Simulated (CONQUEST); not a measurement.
**Energy of ZnS along an even scaling of the cell**

System: ZnS (F-43m, 4 atoms in the cell).
Method: Kohn-Sham DFT of a periodic cell, PBEsol, PseudoDojo NC PBEsol, no spin polarisation (CONQUEST 1.3).

The 7 runs differ only in the geometry, by an even scaling of the cell at fixed fractional positions. The structure derives from an entry of the Crystallography Open Database.

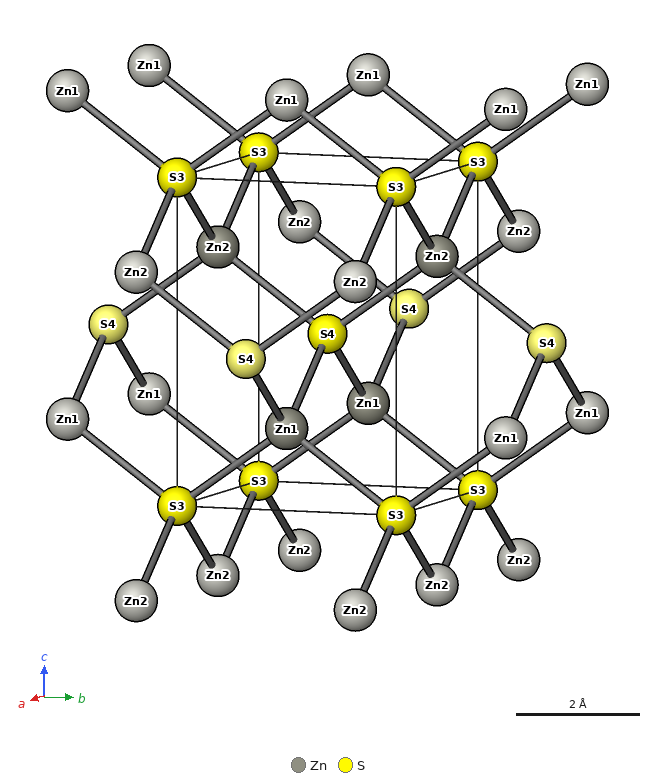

Figure 1. The structure of run 4 (ball-and-stick view of the cell of the calculation, seen slightly off an axis; neighbours outside the cell are drawn fainter; atoms are numbered from 1 in the order of the input). An atom can appear more than once, as a periodic image.

### Input of run 4
```
IO.Title ZnS
IO.Coordinates coords.dat
IO.FractionalAtomicCoords T
IO.Iprint 2
IO.Iprint_init 1
General.NumberOfSpecies 2
General.PseudopotentialType hamann
AtomMove.TypeOfRun static
AtomMove.FullStress T
Grid.PointsAlongX 36
Grid.PointsAlongY 36
Grid.PointsAlongZ 60
DM.SolutionMethod diagon
Diag.MPMesh T
Diag.GammaCentred T
Diag.MPMeshX 7
Diag.MPMeshY 7
Diag.MPMeshZ 5
Diag.kT 0.00183747
minE.SCTolerance 1e-6
SC.MaxIters 100
IO.AtomChargeOutput T
%block ChemicalSpeciesLabel
1 65.390 Zn
2 32.070 S
%endblock
```

Command:
```bash
OMP_NUM_THREADS=1 Conquest
```

Lattice vectors (Å) and fractional positions of run 4:
```
   3.821205    0.000000    0.000000
   0.000000    3.821205    0.000000
   0.000000    0.000000    5.404000
Zn  0.000000  0.500000  0.250000
Zn  0.500000  0.000000  0.750000
S   0.000000  0.000000  0.000000
S   0.500000  0.500000  0.500000
```

Run 5 has the same physical settings and fractional positions; its lattice vectors (Å) are:
```
   3.846512    0.000000    0.000000
   0.000000    3.846512    0.000000
   0.000000    0.000000    5.439789
```

### Results, with one run withheld

```csv
run,volume per atom (Å³),"free energy per atom, from the lowest run given (meV)",pressure (GPa),gap on the mesh (eV)
1,18.543,21.90,5.50,2.56
2,18.938,10.46,3.80,2.44
3,19.332,3.28,2.10,2.33
4,19.727,0.00,0.58,2.22
5,20.121,?,?,?
6,20.516,4.89,−2.27,2.01
7,20.910,11.99,−3.43,1.92
```

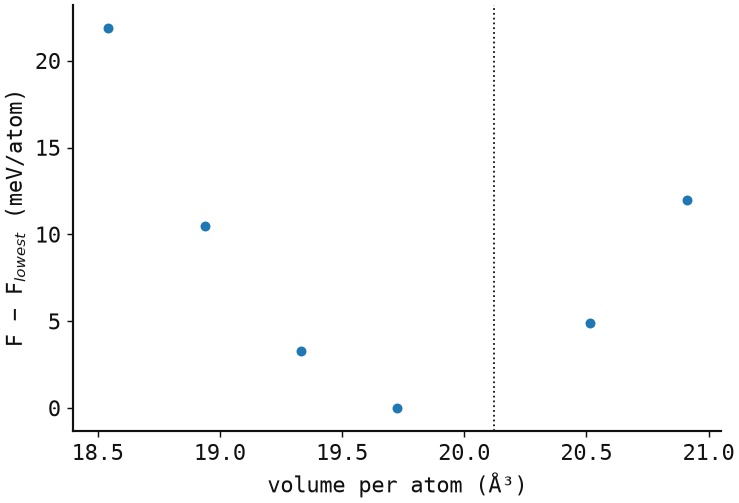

Figure 2. Free energy per atom of the runs given; the dotted line marks run 5.

Estimate the energy of run 5 from the others.

A cubic polynomial in V^(−2/3) (the Birch–Murnaghan form), fitted to the 6 runs given, misses them by at most 0.12 meV per atom. With x = V^(−2/3) − 0.13741 Å⁻², it reads F = 0.51611 + 1148.5 x + 5.5033e+05 x² − 2.2782e+06 x³ (meV per atom). At run 5 it gives 0.72 meV per atom, and the run itself gives 0.69. The slope of the fit gives a pressure −dF/dV of −0.96 GPa there, and the run prints −1.08 GPa. The two needn't agree exactly: the fit is approximate, and the printed stress carries an error of its own. The fit has its minimum at 19.857 Å³ per atom, where V d²F/dV² gives 74.4 GPa: the bulk modulus at this level, since symmetry fixes the shape and the positions. The gap on the mesh goes, without turning, from 2.56 eV in run 1 to 1.92 eV in run 7; run 5 has 2.11 eV. These are gaps of this functional on this mesh, which can miss the band edges; they aren't the measured gap.

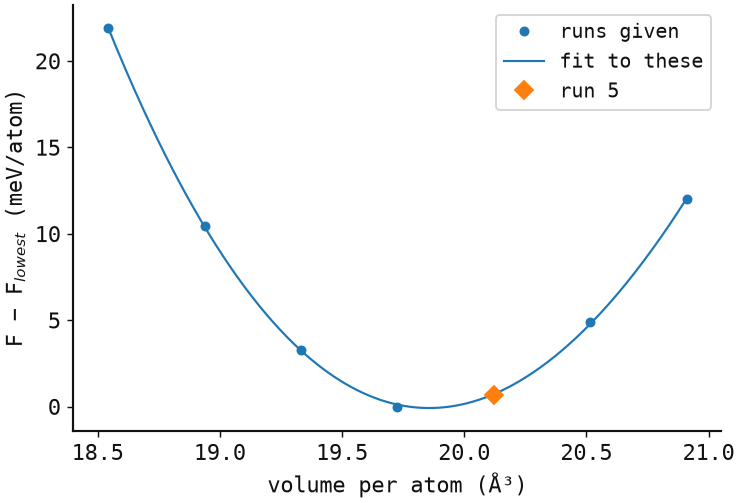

Figure 3. The fit and the withheld run.

### Some lines of the output (run 5)
```
[...]
      Using Fermi-Dirac smearing
          DFT Total Energy                 :      -439.891611422355027 Ha
          DFT Total Energy                 :      -439.936869293966424 Ha
          Free Energy (E-TS)               :      -439.938417877038830 Ha
          DFT Total Energy                 :      -439.938298582122343 Ha
          DFT Total Energy                 :      -439.938304308969350 Ha
          DFT Total Energy                 :      -439.938304366087777 Ha
          DFT Total Energy                 :      -439.938304370263836 Ha
      |* DFT total energy        =      -439.938304370263836 Ha
    force: Average pressure:     -1.08368729 GPa
```

Notes: With a small basis of atomic orbitals these values can differ much from converged plane-wave results.

Run times: 7 timed runs behind this (PBEsol equation of state) needed 22 to 25 s of wall time each (median 23 s), on one thread of Intel Xeon 6975P-C (Granite Rapids). The hosts were shared, so the times are rough.
